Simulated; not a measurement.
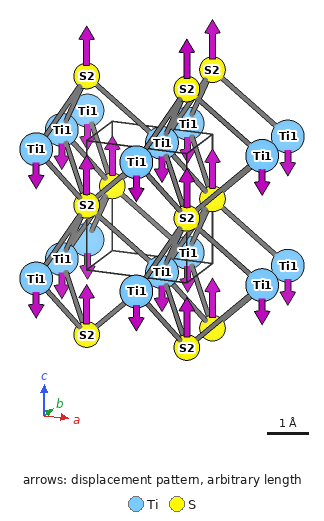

Normal modes of a crystal of TiS, space group P-6m2 (No. 187), at the zone centre. The optical levels lie at 323, 368 (×2) cm⁻¹. One mode is drawn. Displacements are drawn as purple arrows; their common scale and sign are arbitrary. The picture is a ball-and-stick view of the cell of the calculation, seen from a free direction.

These are results of DFT PBE, scalar-relativistic, plane waves, PAW, not measurements. (plane-wave cutoff 420 eV; k-point mesh 18 × 18 × 20; occupations fermi dirac; smearing width 0.15 eV; no spin polarisation)

The frequencies depend somewhat on the k-mesh and the smearing.

To which level does it belong?

Answer. The level at 323 cm⁻¹. This is the A₂″ mode, the lowest optical level, infrared-active by symmetry. The S sublattice moves against the Ti sublattice, along c; the kinetic energy is shared as S 60 %, Ti 40 %. In this calculation the crystal has no gap, so free carriers would screen its infrared response.

Run time: the PBE phonon run behind this took 2.9 min (wall time) on one thread of Intel Xeon at 2.7 GHz, with a peak memory of 1.5 GiB. The host was shared, so the time is rough. The program was a development build.
